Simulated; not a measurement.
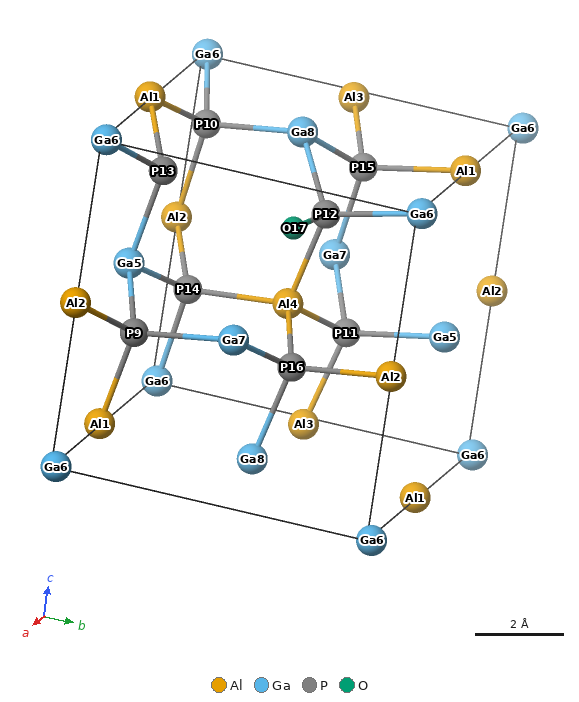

*The input geometry (ball-and-stick view of the cell of the calculation, seen slightly off an axis; atoms are numbered from 1 in the order of the input). An atom can appear more than once, as a periodic image.*

# Nudged elastic band of Al4Ga4P8O (part 1 of 3)

Al4Ga4P8O (defect cell, 17 atoms in the cell), computed with DFT PBE, scalar-relativistic, plane waves, PAW, no spin polarisation.

The structure derives from a Materials Project entry. It belongs to a series of runs on one base structure; here: climbing-image band for the jump of O by 1.05 A. Figures and captions count atoms from 1; the log counts them from 0 in places.

## The program's output
```
Warning: neb: disabling space-group detection — the band's intermediate images generally break the endpoint symmetry, so no spatial operation reduces the k-mesh or symmetrises the density, except that a semilocal band can use its path's symmetry ahead of convergence; time reversal is kept, so that k and −k are solved as one point where they differ and the mesh holds both, and exact exchange and, on two spinor components, a DFT+U term hold to it where the run has them: on two components no moment then forms, and a state that bears one, which a typed moment (crystal.atoms[].spin; refused beside efield: under a hybrid functional) reaches, can lie lower, under hf by electronvolts; crystal.symmetry.detect: false (a key that needs symmetry detection or time reversal refuses this as the deck is read) with time_reversal: false beside it drops time reversal too
Engine: dft, x86_64-unknown-linux-gnu
Pseudopotentials: kind: paw
Pseudopotential: Al, paw, valence charge 3, recommended cutoff 420 eV (normal), Al.paw
Pseudopotential: Ga, paw, valence charge 13, recommended cutoff 420 eV (normal), Ga.paw
Pseudopotential: P, paw, valence charge 5, recommended cutoff 420 eV (normal), P.paw
Pseudopotential: O, paw, valence charge 6, recommended cutoff 420 eV (normal), O.paw
Functional definition: PBE
  parameter kappa = 0.804
  parameter beta = 0.06672455060314922
  exchange = pbe_x(kappa = kappa, mu = beta*pi^2/3)
  correlation = pbe_c(beta = beta)
parallel-image band execution: 3 concurrent image workers
NEB image 0
Crystal: 17 atoms, lattice volume = 334.068 Å³
Basis set: ecut = 420 eV, 6463 PW (Γ), exchange–correlation on 108×108×108 points (8 copies of the dense FFT grid, shifted against one another)
Bands: 72, of which v1, the nominal top of the filled ones, is band 55 counted from 1 (54 counted from 0)
Symmetry: 1 space group operations
k-points: 14 of 27 (time reversal used)
Non-local potential: Al, projectors of the file, l = 0: 2, l = 1: 2, l = 2: 1
Non-local potential: Ga, projectors of the file, l = 0: 2, l = 1: 2, l = 2: 3, l = 3: 1
Non-local potential: P, projectors of the file, l = 0: 2, l = 1: 2, l = 2: 2
Non-local potential: O, projectors of the file, l = 0: 2, l = 1: 2, l = 2: 1
PAW form: soft (Blöchl's): semilocal exchange-correlation on the pseudo side does not see the compensation charge
PAW one-centre angular grid: Al, 110 points (default); XC on 64 Gauss nodes
PAW one-centre angular grid: Ga, 590 points (default); XC on 64 Gauss nodes
PAW one-centre angular grid: P, 110 points (default); XC on 64 Gauss nodes
PAW one-centre angular grid: O, 110 points (default); XC on 64 Gauss nodes
Initial density: superposition of atomic densities (neutral atoms: chi_scale 0, normalization atom), corrected by the library's trained network
Initial wavefunctions: pseudopotential atomic-orbital guess
Functional: x = pbe(κ = 0.804, μ = 0.2195149727645171), c = pbe(β = 0.06672455060314922)
SCF iter   1: F=—  HF=-23902.490675 eV  |F-HF|=—  |Δ(HF+E_count)|=         —  Δρ=2.57e-3  dr2=4.05e-2  ethr=1.77e-3  ⟨swp⟩=8.9  Hψ=5360  notcnv=0  defer=21
preconditioner: auto → Resta (q_TF=auto, 2.267 Å⁻¹)  ε∞=4.0  [insulator: Δε(μ)=1.341 eV  Ē_g=12.313 eV  σ=0.020 eV  W_gap=1.00  n_scr=58 (ndim 8)  ℏωp=21.3 eV  f_vac=0.000  D(μ)=0.00/eV (n_scr^D=0)  ε∞_Penn≈4.0]
SCF iter   2: F=—  HF=-23902.483291 eV  |F-HF|=—  |Δ(HF+E_count)|=   7.38e-3  Δρ=1.49e-3  dr2=7.32e-3  ethr=3.68e-5  ⟨swp⟩=2.8  Hψ=2140  notcnv=0  defer=150
SCF iter   3: F=—  HF=-23902.482280 eV  |F-HF|=—  |Δ(HF+E_count)|=   1.01e-3  Δρ=5.90e-4  dr2=2.12e-3  ethr=6.66e-6  ⟨swp⟩=2.0  Hψ=1659  notcnv=0  defer=150
SCF iter   4: F=—  HF=-23902.482091 eV  |F-HF|=—  |Δ(HF+E_count)|=   1.90e-4  Δρ=1.71e-4  dr2=1.29e-4  ethr=1.93e-6  ⟨swp⟩=2.0  Hψ=1318  notcnv=0  defer=150
SCF iter   5: F=—  HF=-23902.482128 eV  |F-HF|=—  |Δ(HF+E_count)|=   3.72e-5  Δρ=4.92e-5  dr2=1.16e-5  ethr=1.17e-7  ⟨swp⟩=2.1  Hψ=1629  notcnv=0  defer=150
SCF iter   6: F=—  HF=-23902.482056 eV  |F-HF|=—  |Δ(HF+E_count)|=   7.17e-5  Δρ=2.44e-5  dr2=1.81e-6  ethr=1.05e-8  ⟨swp⟩=2.0  Hψ=1585  notcnv=0  defer=150
SCF iter   7: F=—  HF=-23902.482057 eV  |F-HF|=—  |Δ(HF+E_count)|=   7.80e-7  Δρ=1.02e-5  dr2=3.47e-7  ethr=1.65e-9  ⟨swp⟩=2.0  Hψ=1633  notcnv=0  defer=150
SCF iter   8: F=-23902.482057 eV  HF=-23902.482057 eV  |F-HF|=4.16e-8  |Δ(HF+E_count)|=   1.23e-7  Δρ=2.72e-6  dr2=3.08e-8  ethr=9.09e-11  ⟨swp⟩=5.0  Hψ=3554  notcnv=0
SCF 1 converged in 8 iterations: F = -23902.482057 eV  dr2 = 3.08e-8
  greatest PAW one-centre occupation: 0.994 electrons in one spin orbital (limit 2), on the Ga atom at site 6 (counted from 0), in its partial waves of l = 2
NSCF: frozen V_eff on 14 k-points
NEB image 4
SCF iter   1: F=—  HF=-23902.490456 eV  |F-HF|=—  |Δ(HF+E_count)|=         —  Δρ=2.57e-3  dr2=4.05e-2  ethr=1.77e-3  ⟨swp⟩=8.7  Hψ=5319  notcnv=0  defer=30
SCF iter   2: F=—  HF=-23902.483289 eV  |F-HF|=—  |Δ(HF+E_count)|=   7.17e-3  Δρ=1.49e-3  dr2=7.29e-3  ethr=3.68e-5  ⟨swp⟩=2.9  Hψ=2126  notcnv=0  defer=150
SCF iter   3: F=—  HF=-23902.482283 eV  |F-HF|=—  |Δ(HF+E_count)|=   1.01e-3  Δρ=5.91e-4  dr2=2.13e-3  ethr=6.62e-6  ⟨swp⟩=2.0  Hψ=1659  notcnv=0  defer=150
SCF iter   4: F=—  HF=-23902.482093 eV  |F-HF|=—  |Δ(HF+E_count)|=   1.90e-4  Δρ=1.72e-4  dr2=1.30e-4  ethr=1.94e-6  ⟨swp⟩=2.0  Hψ=1346  notcnv=0  defer=150
SCF iter   5: F=—  HF=-23902.482133 eV  |F-HF|=—  |Δ(HF+E_count)|=   4.02e-5  Δρ=4.95e-5  dr2=1.17e-5  ethr=1.18e-7  ⟨swp⟩=2.1  Hψ=1629  notcnv=0  defer=150
SCF iter   6: F=—  HF=-23902.482056 eV  |F-HF|=—  |Δ(HF+E_count)|=   7.67e-5  Δρ=2.44e-5  dr2=1.80e-6  ethr=1.06e-8  ⟨swp⟩=2.0  Hψ=1577  notcnv=0  defer=150
SCF iter   7: F=—  HF=-23902.482057 eV  |F-HF|=—  |Δ(HF+E_count)|=   7.84e-7  Δρ=1.02e-5  dr2=3.46e-7  ethr=1.64e-9  ⟨swp⟩=2.0  Hψ=1629  notcnv=0  defer=150
SCF iter   8: F=-23902.482057 eV  HF=-23902.482057 eV  |F-HF|=4.16e-8  |Δ(HF+E_count)|=   1.22e-7  Δρ=2.72e-6  dr2=3.07e-8  ethr=9.09e-11  ⟨swp⟩=5.0  Hψ=3554  notcnv=0
SCF 2 converged in 8 iterations: F = -23902.482057 eV  dr2 = 3.07e-8
NSCF: frozen V_eff on 14 k-points
NEB end point (image 0): max|allowed force component| = 3.813e-3 eV/Å (the criterion of neb.relax_end_points is 1.000e-2)
NEB end point (image 4): max|allowed force component| = 3.813e-3 eV/Å (the criterion of neb.relax_end_points is 1.000e-2)
NEB image 1
SCF iter   1: F=—  HF=-23900.992522 eV  |F-HF|=—  |Δ(HF+E_count)|=         —  Δρ=3.02e-3  dr2=4.38e-2  ethr=1.77e-3  ⟨swp⟩=8.9  Hψ=5394  notcnv=0  defer=15
preconditioner: auto → Resta (q_TF=auto, 2.267 Å⁻¹)  ε∞=4.1  [insulator: Δε(μ)=0.860 eV  Ē_g=12.088 eV  σ=0.020 eV  W_gap=1.00  n_scr=58 (ndim 8)  ℏωp=21.1 eV  f_vac=0.000  D(μ)=0.00/eV (n_scr^D=0)  ε∞_Penn≈4.1]
SCF iter   2: F=—  HF=-23900.984454 eV  |F-HF|=—  |Δ(HF+E_count)|=   8.07e-3  Δρ=1.61e-3  dr2=1.03e-2  ethr=3.99e-5  ⟨swp⟩=2.9  Hψ=1660  notcnv=0  defer=155
SCF iter   3: F=—  HF=-23900.983565 eV  |F-HF|=—  |Δ(HF+E_count)|=   8.89e-4  Δρ=7.08e-4  dr2=1.78e-3  ethr=9.35e-6  ⟨swp⟩=2.0  Hψ=1706  notcnv=0  defer=155
SCF iter   4: F=—  HF=-23900.983372 eV  |F-HF|=—  |Δ(HF+E_count)|=   1.94e-4  Δρ=2.69e-4  dr2=2.48e-4  ethr=1.61e-6  ⟨swp⟩=3.0  Hψ=1650  notcnv=0  defer=155
SCF iter   5: F=—  HF=-23900.983396 eV  |F-HF|=—  |Δ(HF+E_count)|=   2.49e-5  Δρ=6.70e-5  dr2=1.86e-5  ethr=2.26e-7  ⟨swp⟩=2.1  Hψ=1624  notcnv=0  defer=155
SCF iter   6: F=—  HF=-23900.983377 eV  |F-HF|=—  |Δ(HF+E_count)|=   1.97e-5  Δρ=2.52e-5  dr2=2.52e-6  ethr=1.69e-8  ⟨swp⟩=2.1  Hψ=1501  notcnv=0  defer=155
SCF iter   7: F=—  HF=-23900.983379 eV  |F-HF|=—  |Δ(HF+E_count)|=   2.26e-6  Δρ=1.24e-5  dr2=4.36e-7  ethr=2.29e-9  ⟨swp⟩=2.7  Hψ=1634  notcnv=0  defer=155
SCF iter   8: F=-23900.983379 eV  HF=-23900.983379 eV  |F-HF|=2.59e-8  |Δ(HF+E_count)|=   1.73e-7  Δρ=3.63e-6  dr2=4.40e-8  ethr=9.09e-11  ⟨swp⟩=5.3  Hψ=3820  notcnv=0
SCF 3 converged in 8 iterations: F = -23900.983379 eV  dr2 = 4.40e-8
NEB image 2
SCF iter   1: F=—  HF=-23899.004670 eV  |F-HF|=—  |Δ(HF+E_count)|=         —  Δρ=3.54e-3  dr2=9.99e-2  ethr=1.77e-3  ⟨swp⟩=8.9  Hψ=5332  notcnv=0  defer=26
preconditioner: auto → Kerker (q_TF=auto, 2.267 Å⁻¹)  [metal: Δε(μ)=0.017 eV  Ē_g=12.046 eV  σ=0.020 eV  W_gap=0.46  n_scr=58 (ndim 8)  ℏωp=21.1 eV  f_vac=0.000  D(μ)=8.21/eV (n_scr^D=58)]
SCF iter   2: F=—  HF=-23898.990306 eV  |F-HF|=—  |Δ(HF+E_count)|=   1.44e-2  Δρ=1.96e-3  dr2=3.08e-2  ethr=9.09e-5  ⟨swp⟩=2.3  Hψ=1404  notcnv=0  defer=145
preconditioner: auto → Resta (q_TF=auto, 2.267 Å⁻¹)  ε∞=4.1  [insulator: Δε(μ)=0.025 eV  Ē_g=12.048 eV  σ=0.020 eV  W_gap=0.51  n_scr=58 (ndim 8)  ℏωp=21.1 eV  f_vac=0.000  D(μ)=6.39/eV (n_scr^D=26)  ε∞_Penn≈4.1]
SCF iter   3: F=—  HF=-23898.985410 eV  |F-HF|=—  |Δ(HF+E_count)|=   4.90e-3  Δρ=1.40e-3  dr2=9.64e-3  ethr=2.80e-5  ⟨swp⟩=2.9  Hψ=1756  notcnv=0  defer=147
SCF iter   4: F=—  HF=-23898.983689 eV  |F-HF|=—  |Δ(HF+E_count)|=   1.72e-3  Δρ=4.16e-4  dr2=1.32e-3  ethr=8.76e-6  ⟨swp⟩=2.8  Hψ=1699  notcnv=0  defer=147
SCF iter   5: F=—  HF=-23898.983517 eV  |F-HF|=—  |Δ(HF+E_count)|=   1.71e-4  Δρ=1.98e-4  dr2=1.91e-4  ethr=1.20e-6  ⟨swp⟩=2.4  Hψ=1641  notcnv=0  defer=147
SCF iter   6: F=—  HF=-23898.983523 eV  |F-HF|=—  |Δ(HF+E_count)|=   5.20e-6  Δρ=7.03e-5  dr2=1.79e-5  ethr=1.74e-7  ⟨swp⟩=2.7  Hψ=1650  notcnv=0  defer=147
SCF iter   7: F=—  HF=-23898.983471 eV  |F-HF|=—  |Δ(HF+E_count)|=   5.20e-5  Δρ=2.91e-5  dr2=2.64e-6  ethr=1.63e-8  ⟨swp⟩=2.2  Hψ=1758  notcnv=0  defer=147
SCF iter   8: F=—  HF=-23898.983470 eV  |F-HF|=—  |Δ(HF+E_count)|=   9.94e-7  Δρ=1.03e-5  dr2=4.16e-7  ethr=2.40e-9  ⟨swp⟩=2.0  Hψ=1634  notcnv=0  defer=147
SCF iter   9: F=-23898.983470 eV  HF=-23898.983470 eV  |F-HF|=2.82e-8  |Δ(HF+E_count)|=   1.98e-7  Δρ=2.70e-6  dr2=3.71e-8  ethr=9.09e-11  ⟨swp⟩=5.9  Hψ=3610  notcnv=0
SCF 4 converged in 9 iterations: F = -23898.983470 eV  dr2 = 3.71e-8
  greatest PAW one-centre occupation: 0.994 electrons in one spin orbital (limit 2), on the Ga atom at site 7 (counted from 0), in its partial waves of l = 2
NEB image 3
SCF iter   1: F=—  HF=-23900.992888 eV  |F-HF|=—  |Δ(HF+E_count)|=         —  Δρ=3.02e-3  dr2=4.40e-2  ethr=1.77e-3  ⟨swp⟩=8.9  Hψ=5394  notcnv=0  defer=12
SCF iter   2: F=—  HF=-23900.984448 eV  |F-HF|=—  |Δ(HF+E_count)|=   8.44e-3  Δρ=1.61e-3  dr2=1.03e-2  ethr=4.00e-5  ⟨swp⟩=2.9  Hψ=1685  notcnv=0  defer=155
SCF iter   3: F=—  HF=-23900.983580 eV  |F-HF|=—  |Δ(HF+E_count)|=   8.68e-4  Δρ=7.22e-4  dr2=1.83e-3  ethr=9.35e-6  ⟨swp⟩=2.0  Hψ=1706  notcnv=0  defer=155
SCF iter   4: F=—  HF=-23900.983376 eV  |F-HF|=—  |Δ(HF+E_count)|=   2.04e-4  Δρ=2.66e-4  dr2=2.45e-4  ethr=1.67e-6  ⟨swp⟩=2.9  Hψ=1650  notcnv=0  defer=155
SCF iter   5: F=—  HF=-23900.983403 eV  |F-HF|=—  |Δ(HF+E_count)|=   2.69e-5  Δρ=6.66e-5  dr2=1.84e-5  ethr=2.23e-7  ⟨swp⟩=2.1  Hψ=1633  notcnv=0  defer=155
SCF iter   6: F=—  HF=-23900.983377 eV  |F-HF|=—  |Δ(HF+E_count)|=   2.60e-5  Δρ=2.52e-5  dr2=2.50e-6  ethr=1.67e-8  ⟨swp⟩=2.1  Hψ=1493  notcnv=0  defer=155
SCF iter   7: F=—  HF=-23900.983379 eV  |F-HF|=—  |Δ(HF+E_count)|=   2.22e-6  Δρ=1.25e-5  dr2=4.41e-7  ethr=2.28e-9  ⟨swp⟩=2.6  Hψ=1655  notcnv=0  defer=155
SCF iter   8: F=-23900.983379 eV  HF=-23900.983379 eV  |F-HF|=2.74e-8  |Δ(HF+E_count)|=   1.80e-7  Δρ=3.62e-6  dr2=4.36e-8  ethr=9.09e-11  ⟨swp⟩=5.3  Hψ=3820  notcnv=0
SCF 5 converged in 8 iterations: F = -23900.983379 eV  dr2 = 4.36e-8
NEB iter   1: max|band force component| = 1.495e1 eV/Å  barrier→ = 3.4986 eV  barrier← = 3.4986 eV  Δτ_max = 0.1980 Å  (41 SCF iters)
NEB image 1
Initial density: handed on by an earlier stage of this run
Initial wavefunctions: those handed on with the density
iter 1 solved again at ethr=1.12e-4 eV; its pass at ethr=3.10e-3 eV (dr2=1.23e-1 eV) is discarded
SCF iter   1: F=—  HF=-23901.875528 eV  |F-HF|=—  |Δ(HF+E_count)|=         —  Δρ=7.33e-3  dr2=1.27e-1  ethr=1.12e-4  ⟨swp⟩=5.9  Hψ=5433  notcnv=0  defer=3
preconditioner: auto → Resta (q_TF=auto, 2.267 Å⁻¹)  ε∞=4.0  [insulator: Δε(μ)=1.273 eV  Ē_g=12.325 eV  σ=0.020 eV  W_gap=1.00  n_scr=58 (ndim 8)  ℏωp=21.3 eV  f_vac=0.000  D(μ)=0.00/eV (n_scr^D=0)  ε∞_Penn≈4.0]
SCF iter   2: F=—  HF=-23901.857541 eV  |F-HF|=—  |Δ(HF+E_count)|=   1.80e-2  Δρ=3.69e-3  dr2=2.86e-2  ethr=1.12e-4  ⟨swp⟩=3.4  Hψ=2183  notcnv=0  defer=1
SCF iter   3: F=—  HF=-23901.856348 eV  |F-HF|=—  |Δ(HF+E_count)|=   1.19e-3  Δρ=1.66e-3  dr2=7.16e-3  ethr=2.60e-5  ⟨swp⟩=3.9  Hψ=2230  notcnv=0  defer=2
SCF iter   4: F=—  HF=-23901.855124 eV  |F-HF|=—  |Δ(HF+E_count)|=   1.22e-3  Δρ=3.25e-4  dr2=3.54e-4  ethr=6.51e-6  ⟨swp⟩=3.1  Hψ=2029  notcnv=0  defer=1
SCF iter   5: F=—  HF=-23901.855196 eV  |F-HF|=—  |Δ(HF+E_count)|=   7.19e-5  Δρ=9.66e-5  dr2=3.19e-5  ethr=3.22e-7  ⟨swp⟩=2.6  Hψ=1824  notcnv=0  defer=1
SCF iter   6: F=—  HF=-23901.855157 eV  |F-HF|=—  |Δ(HF+E_count)|=   3.95e-5  Δρ=4.06e-5  dr2=4.98e-6  ethr=2.90e-8  ⟨swp⟩=2.6  Hψ=1767  notcnv=0  defer=1
SCF iter   7: F=—  HF=-23901.855155 eV  |F-HF|=—  |Δ(HF+E_count)|=   1.50e-6  Δρ=1.53e-5  dr2=7.08e-7  ethr=4.53e-9  ⟨swp⟩=2.0  Hψ=1779  notcnv=0  defer=1
SCF iter   8: F=-23901.855156 eV  HF=-23901.855156 eV  |F-HF|=6.62e-8  |Δ(HF+E_count)|=   3.61e-7  Δρ=3.59e-6  dr2=5.23e-8  ethr=9.09e-11  ⟨swp⟩=4.0  Hψ=4099  notcnv=0
SCF 6 converged in 8 iterations: F = -23901.855156 eV  dr2 = 5.23e-8
NEB image 2
iter 1 solved again at ethr=1.58e-4 eV; its pass at ethr=3.10e-3 eV (dr2=1.74e-1 eV) is discarded
```

Cost: a run of the PBE path search behind this (17 atoms in its input) took 7.3 min of wall time on 4 threads of AMD EPYC 7R43 (Zen 3), with a peak memory of 2 GiB. Launch command: `dft run input.yaml --threads 4 --pin off --max-ram 8192MiB --backend cpu --events-out ev --progress --plain --runs-dir out`. The host was shared with other jobs. The program was a development build.
